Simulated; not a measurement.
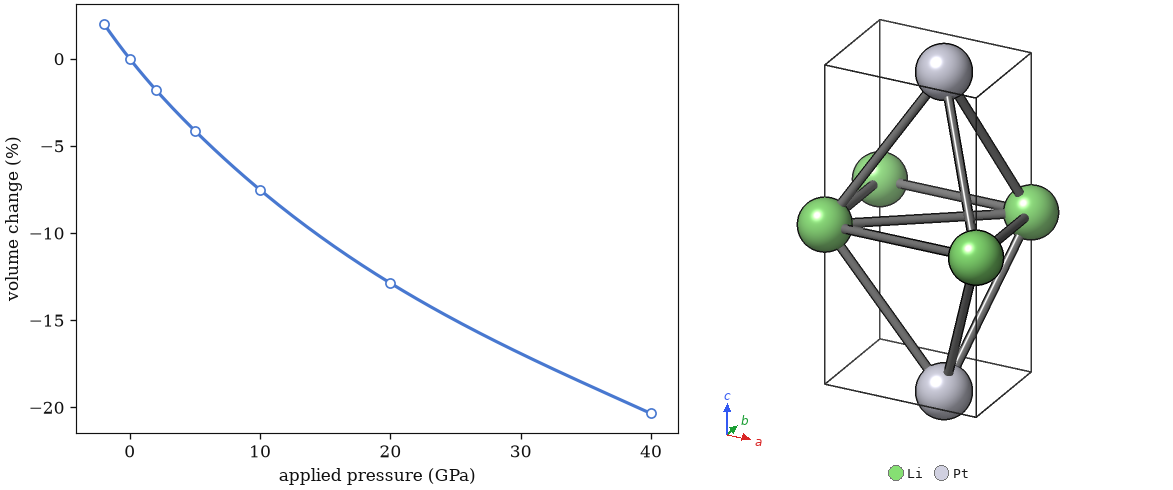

The figure shows the volume change against applied pressure for LiPt, space group P-6m2 (No. 187). The conventional cell is drawn beside the plot.

Starting cell:
```
CELL_PARAMETERS angstrom
2.76000 0.00000 0.00000
-1.38000 2.39020 0.00000
0.00000 0.00000 4.22870
ATOMIC_POSITIONS crystal
Li 0.00000 0.00000 0.50000
Pt 0.66667 0.33333 0.00000
```

Method: volume, enthalpy and cell of a crystal along a series of hydrostatic pressures at zero temperature, keeping its symmetry; changes are against the given cell; the k mesh follows the cell and the gap; plane waves with PAW datasets, Γ-centred k mesh; energies extrapolated to zero smearing. Level: PBE, no spin polarisation.

| setting | value |
| --- | --- |
| wave cutoff | 420 eV |
| occupations | Gaussian |
| k mesh at zero pressure | 18×18×10 |
| smearing width at zero pressure | 0.1 eV |

From this curve and the settings, what does the calculation give for the change of a, change of c and enthalpy change at the same points?

The change of a falls from 0.44 % at applied pressure −2 GPa to −4.56 % at 40 GPa. The change of c falls from 1.14 % at applied pressure −2 GPa to −12.54 % at 40 GPa. The enthalpy change rises from −0.18 eV/atom at applied pressure −2 GPa to 3.06 eV/atom at 40 GPa.

```json
{"applied pressure (GPa)": "-2", "change of a (%)": "0.44", "change of c (%)": "1.14", "enthalpy change (eV/atom)": "-0.18"}
{"applied pressure (GPa)": "0", "change of a (%)": "0.00", "change of c (%)": "0.00", "enthalpy change (eV/atom)": "0.00"}
{"applied pressure (GPa)": "2", "change of a (%)": "-0.38", "change of c (%)": "-1.03", "enthalpy change (eV/atom)": "0.17"}
{"applied pressure (GPa)": "5", "change of a (%)": "-0.90", "change of c (%)": "-2.38", "enthalpy change (eV/atom)": "0.43"}
{"applied pressure (GPa)": "10", "change of a (%)": "-1.65", "change of c (%)": "-4.39", "enthalpy change (eV/atom)": "0.84"}
{"applied pressure (GPa)": "20", "change of a (%)": "-2.85", "change of c (%)": "-7.68", "enthalpy change (eV/atom)": "1.62"}
{"applied pressure (GPa)": "40", "change of a (%)": "-4.56", "change of c (%)": "-12.54", "enthalpy change (eV/atom)": "3.06"}
```

Timing: 7 timed runs behind this (inputs of 2 atoms) took 14 to 46 s of wall time each (median 16 s), on one thread of Arm Neoverse V1 (where recorded). For example: PBE cell relaxation, 46 s. Launch command of the longest: `dft run input.yaml --threads 1 --pin off --max-ram 2560MiB --backend cpu --events-out ev --progress --plain --runs-dir out`. Some hosts were shared, so the times are rough. The program was a development build.
